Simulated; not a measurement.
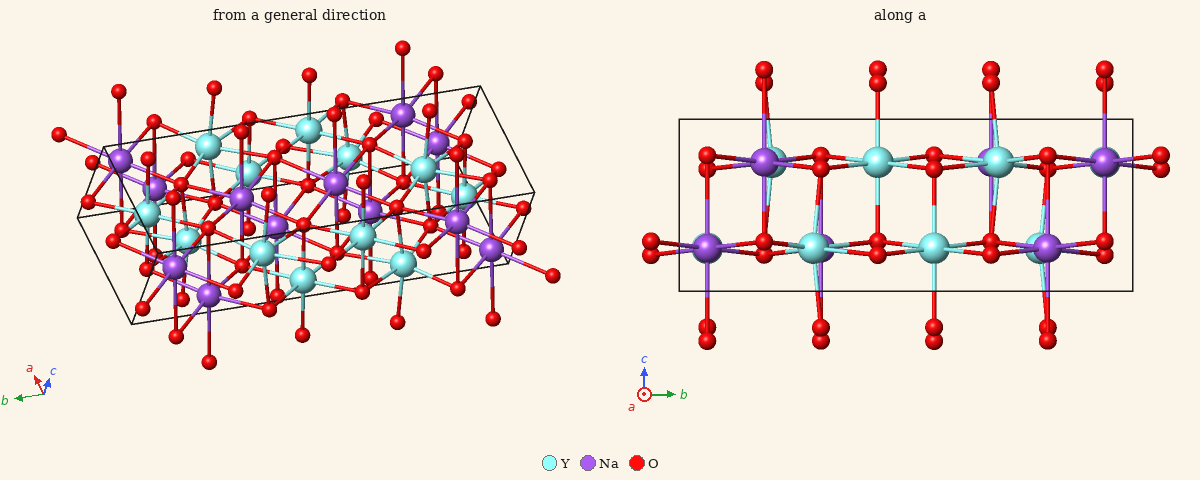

A ball-and-stick picture of a crystal structure, seen from a general direction and along the a axis. The conventional unit cell is drawn as a box. Some neighbours outside the box are added.

Sticks mark Na–O up to 3.02 Å, O–Y up to 2.84 Å (cut-off distances).

The composition is NaYO2.

Question: What surrounds each Y atom?

Answer: Each Y has six O in a distorted octahedral arrangement.

Question: What kind of network do the bonds form?

Answer: The bonds build a three-dimensional framework.

Note that this is a structure as deposited in the Crystallography Open Database, scaled to 104.8 % of the listed volume, and that it hasn't been relaxed. It went into a calculation with the program.

At this level of theory the cell isn't at rest (force components up to 1.8 eV/Å), so its distances can differ from those at equilibrium, the more so the softer the solid.

The run behind this (16 atoms in its input) took 5.6 min (wall time) on one thread (processor not recorded). The program was a development build.
